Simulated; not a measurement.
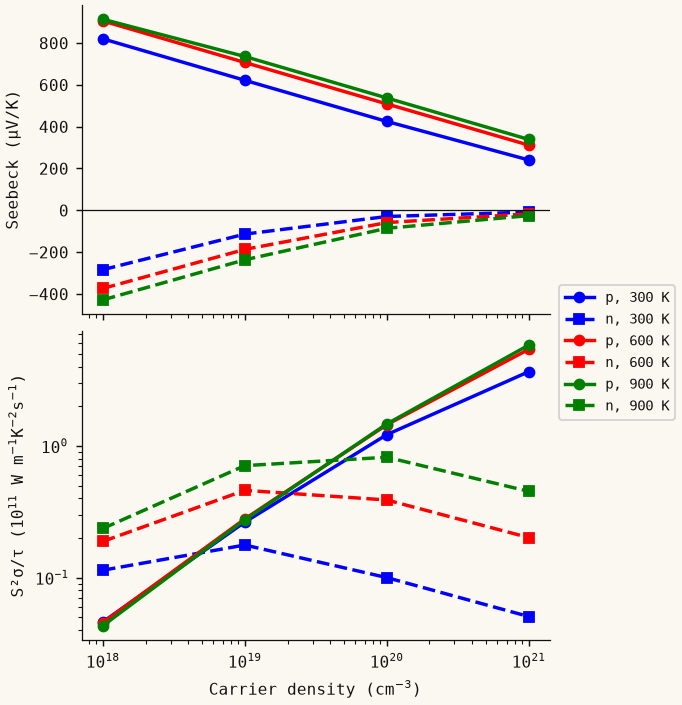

Seebeck coefficient and power factor over the relaxation time against doping (rigid bands, constant relaxation time, mean of three directions).

System: SnO2, space group Pbcn (No. 60), 12 atoms in the cell.

```cif
data_structure
_symmetry_space_group_name_H-M 'P 1'
_symmetry_Int_Tables_number 1
_cell_length_a 4.7034
_cell_length_b 5.6950
_cell_length_c 5.2042
_cell_angle_alpha 90.000
_cell_angle_beta 90.000
_cell_angle_gamma 90.000
_cell_volume 139.40
loop_
_atom_site_label
_atom_site_type_symbol
_atom_site_fract_x
_atom_site_fract_y
_atom_site_fract_z
_atom_site_occupancy
Sn1 Sn 0.50000 0.66731 0.75000 1
Sn2 Sn 0.00000 0.83269 0.25000 1
Sn3 Sn 0.50000 0.33269 0.25000 1
Sn4 Sn 0.00000 0.16731 0.75000 1
O1 O 0.73100 0.60491 0.07765 1
O2 O 0.23100 0.89509 0.92235 1
O3 O 0.76900 0.89509 0.57765 1
O4 O 0.26900 0.60491 0.42235 1
O5 O 0.73100 0.39509 0.57765 1
O6 O 0.23100 0.10491 0.42235 1
O7 O 0.76900 0.10491 0.07765 1
O8 O 0.26900 0.39509 0.92235 1
```

Computed with an electronic-structure code: DFT LDA, scalar-relativistic, plane waves, PAW, no spin polarisation, 6×6×6 k mesh, Gaussian smearing of 0.02 eV.

> What are the Seebeck coefficients at 300 K and 10¹⁹ cm⁻³, and what do they say about the bands?

At 300 K and 10¹⁹ cm⁻³ the Seebeck coefficient is 622 μV/K for holes and −114 μV/K for electrons; the larger size for holes shows the larger density-of-states mass of the valence band.

> How does the Seebeck coefficient move with doping and temperature?

At 300 K it goes from 820 to 241 μV/K for holes and from −284 to −8 μV/K for electrons between 10¹⁸ cm⁻³ and 10²¹ cm⁻³, so its size falls as carriers are added. At 10¹⁹ cm⁻³ the hole value goes from 622 to 736 μV/K on heating to 900 K.

The bands are interpolated from a finite k mesh, so the values are approximate.

The run behind this (12 atoms in its input, 3 SCF iterations) took 12 min of wall time on 4 threads of Intel Xeon 6975P-C (Granite Rapids), with a peak memory of 3.6 GiB. Command: `dft run input.yaml --threads 4 --pin off --max-ram 12288MiB --backend cpu --events-out ev --progress --plain --runs-dir out`. The host was shared, and the program was a development build.
